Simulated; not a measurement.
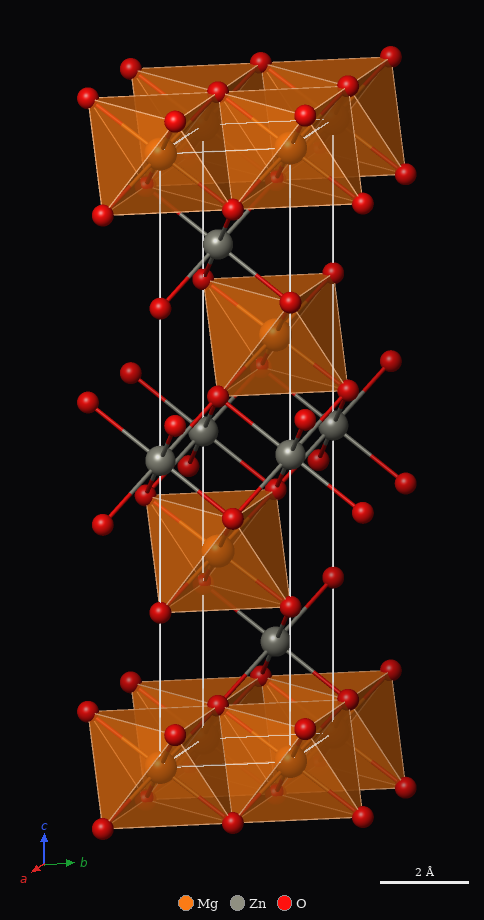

Polyhedral drawing of the structure, looking slightly off an axis. The box is the conventional unit cell; atoms on or close to its faces, edges and corners are drawn wherever they repeat. A few atoms beyond the faces are included.

MgZnO₂, α-NaFeO₂ type, space group R-3m (No. 166), a = 3.046 Å, b = 3.046 Å, c = 14.500 Å, α = 90.00°, β = 90.00°, γ = 120.00°. Starting structure: a structure listed in the Materials Project. The cell was then strained or its atoms displaced on purpose. A calculation with the program used it as input.

This one geometry was computed with an electronic-structure code (DFT, plane waves, PAW) at three levels of theory: r2SCAN, HSE06 and PBE. It was relaxed with r2SCAN and then strained.

### Which level gives the highest pressure at this volume, and what does that say about its equilibrium volume?

Highest: PBE (3.0 GPa), which points to the largest equilibrium volume. Lowest, with the smallest volume: r2SCAN (-3.7 GPa) and HSE06 (-3.4 GPa). Levels within 0.5 GPa of each other can't be told apart.

### How does the band gap change with the level of theory?

PBE: a gap of 2.57 eV, indirect; r2SCAN: a gap of 3.26 eV, indirect; HSE06: a gap of 4.33 eV, indirect.

### Collect the results in a table.

| level | cutoff (eV) | k-mesh of the run's cell | gap (eV) | pressure (GPa) |
| --- | --- | --- | --- | --- |
| r2SCAN | 500 | 10×10×10 | 3.26 | -3.7 |
| HSE06 | 420 | 6×6×6 | 4.33 | -3.4 |
| PBE | 420 | 10×10×10 | 2.57 | 3.0 |

Gaps are taken on the k-mesh, the band path or extra points of each run.

Wall times with 4 atoms in the input: PBE single point, 4.2 s; r2SCAN single point, 10 s; HSE06 single point, 2.6 min. They ran on 4 threads of Intel Xeon at 2.5 GHz (Skylake/Cascade Lake). Launch command: `dft run input.yaml --threads 4 --pin off --max-ram 4608MiB --backend cpu --events-out ev --progress --plain --runs-dir out`. This isn't a like-for-like benchmark. The hosts were shared with other jobs. The program was a development build.
